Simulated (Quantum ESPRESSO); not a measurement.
**HoIn3: 7 runs along one coordinate**

System: HoIn3 (Pm-3m, 4 atoms in the cell).
Method: Kohn-Sham DFT of a periodic cell, PBEsol, SSSP 1.3 efficiency PBE, spin-polarised (Quantum ESPRESSO 7.5).

The 7 runs differ only in the geometry, by an even scaling of the cell at fixed fractional positions. The structure derives from an entry of the Crystallography Open Database.

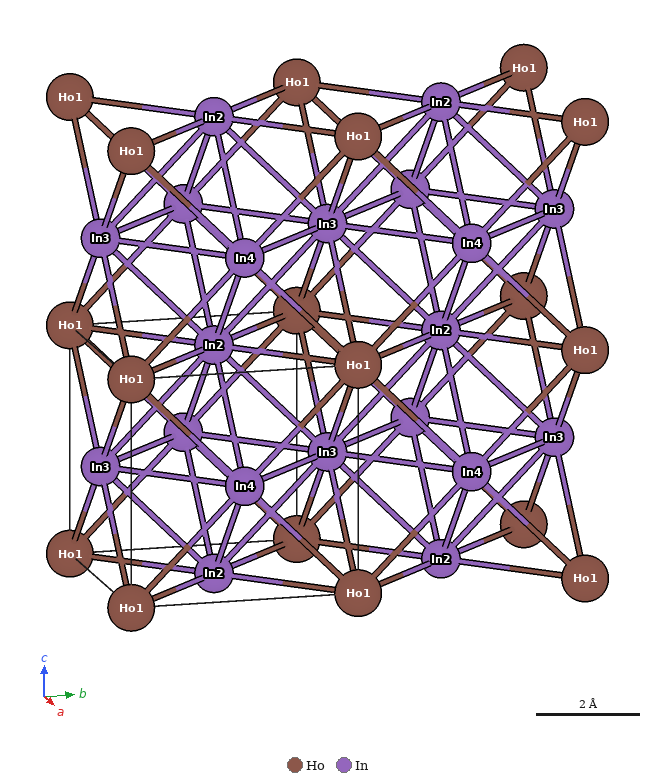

Figure 1. The structure of run 4 (ball-and-stick view of the cell of the calculation, repeated 1 × 2 × 2, seen slightly off an axis; atoms are numbered from 1 in the order of the input). An atom can appear more than once, as a periodic image.

**Input of run 4**
```
&CONTROL
  calculation = 'scf'
  prefix = 'pwscf'
  outdir = './tmp'
  pseudo_dir = './pseudo'
  tstress = .true.
  disk_io = 'nowf'
/
&SYSTEM
  ibrav = 0
  nat = 4
  ntyp = 2
  ecutwfc = 55
  ecutrho = 440
  nbnd = 43
  input_dft = 'pbesol'
  occupations = 'smearing'
  smearing = 'fd'
  degauss = 0.00367493
  nspin = 2
  starting_magnetization(1) = 0.1905
  starting_magnetization(2) = 0
/
&ELECTRONS
  conv_thr = 8d-10
  electron_maxstep = 120
  mixing_beta = 0.3
/
ATOMIC_SPECIES
Ho   164.9303 Ho.paw.z_21.atompaw.wentzcovitch.v1.2.upf
In   114.8180 In.pbe-dn-rrkjus_psl.0.2.2.UPF
CELL_PARAMETERS angstrom
   4.5732000000    0.0000000000    0.0000000000
   0.0000000000    4.5732000000    0.0000000000
   0.0000000000    0.0000000000    4.5732000000
ATOMIC_POSITIONS crystal
Ho     0.0000000000    0.0000000000    0.0000000000
In     0.5000000000    0.5000000000    0.0000000000
In     0.5000000000    0.0000000000    0.5000000000
In     0.0000000000    0.5000000000    0.5000000000
K_POINTS automatic
6 6 6 0 0 0
```

Command:
```bash
OMP_NUM_THREADS=1 mpirun -n 2 pw.x -nk 2 -in pw.in > pw.out
```

Run 2 differs from it as follows:
```diff
-   4.5732000000    0.0000000000    0.0000000000
-   0.0000000000    4.5732000000    0.0000000000
-   0.0000000000    0.0000000000    4.5732000000
+   4.5113924233    0.0000000000    0.0000000000
+   0.0000000000    4.5113924233    0.0000000000
+   0.0000000000    0.0000000000    4.5113924233
```

**Results, with one run withheld**

| run | volume per atom (Å³) | free energy per atom, from the lowest run given (meV) | pressure (GPa) |
| --- | --- | --- | --- |
| 1 | 22.476 | 14.07 | 3.51 |
| 2 | 22.955 | ? | ? |
| 3 | 23.433 | 0.92 | 0.81 |
| 4 | 23.911 | 0.00 | −0.38 |
| 5 | 24.389 | 2.36 | −1.39 |
| 6 | 24.868 | 7.68 | −2.32 |
| 7 | 25.346 | 15.61 | −3.15 |

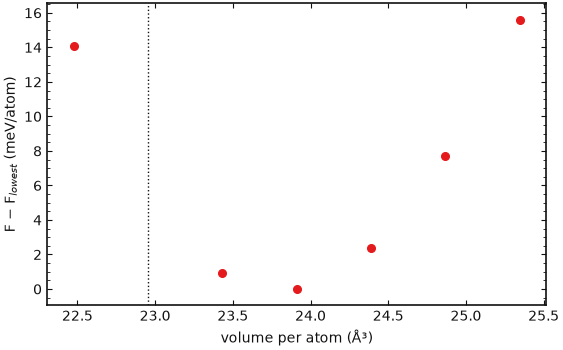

Figure 2. Free energy per atom of the runs given; the dotted line marks run 2.

Fit the runs given and predict run 2.

A cubic polynomial in V^(−2/3) (the Birch–Murnaghan form), fitted to the 6 runs given, misses them by at most 0.01 meV per atom. With x = V^(−2/3) − 0.12006 Å⁻², it reads F = 0.32864 − 1029.7 x + 6.3685e+05 x² + 8.1737e+05 x³ (meV per atom). At run 2 it gives 5.46 meV per atom, and the run itself gives 5.48. The slope of the fit gives a pressure −dF/dV of 2.18 GPa there, and the run prints 2.10 GPa. The two needn't agree exactly: the fit is approximate, and the printed stress carries an error of its own. The fit has its minimum at 23.798 Å³ per atom, where V d²F/dV² gives 55.8 GPa: the bulk modulus at this level, since symmetry fixes the shape and the positions.

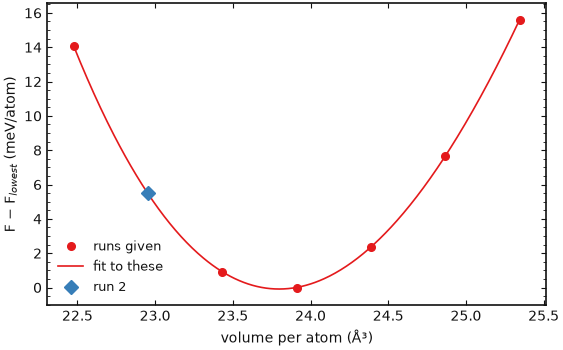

Figure 3. The fit and the withheld run.

**Some lines of the output (run 2)**
```
[...]
     total energy              =   -1254.91928864 Ry
     total energy              =   -1254.91949158 Ry
     total energy              =   -1254.91948014 Ry
     total energy              =   -1254.91949641 Ry
     total energy              =   -1254.91948209 Ry
     total energy              =   -1254.91949452 Ry
     total energy              =   -1254.91949772 Ry
     total energy              =   -1254.91949778 Ry
     total energy              =   -1254.91949779 Ry
     the Fermi energy is    13.2697 ev
!    total energy              =   -1254.91949779 Ry
     The total energy is F=E-TS. E is the sum of the following terms:
     Computing stress (Cartesian axis) and pressure
          total   stress  (Ry/bohr**3)                   (kbar)     P=       21.03
```

Notes: Further notes kept with the run: potentials made for another functional. Points of doubt noted for this run: potentials made for another functional.

Cost: 7 timed runs behind this (PBEsol single point; inputs of 4 atoms) took 3.5 to 6 min of wall time each (median 4.8 min), on 2 MPI ranks of Arm Neoverse V1. The hosts were shared, so the times are rough.
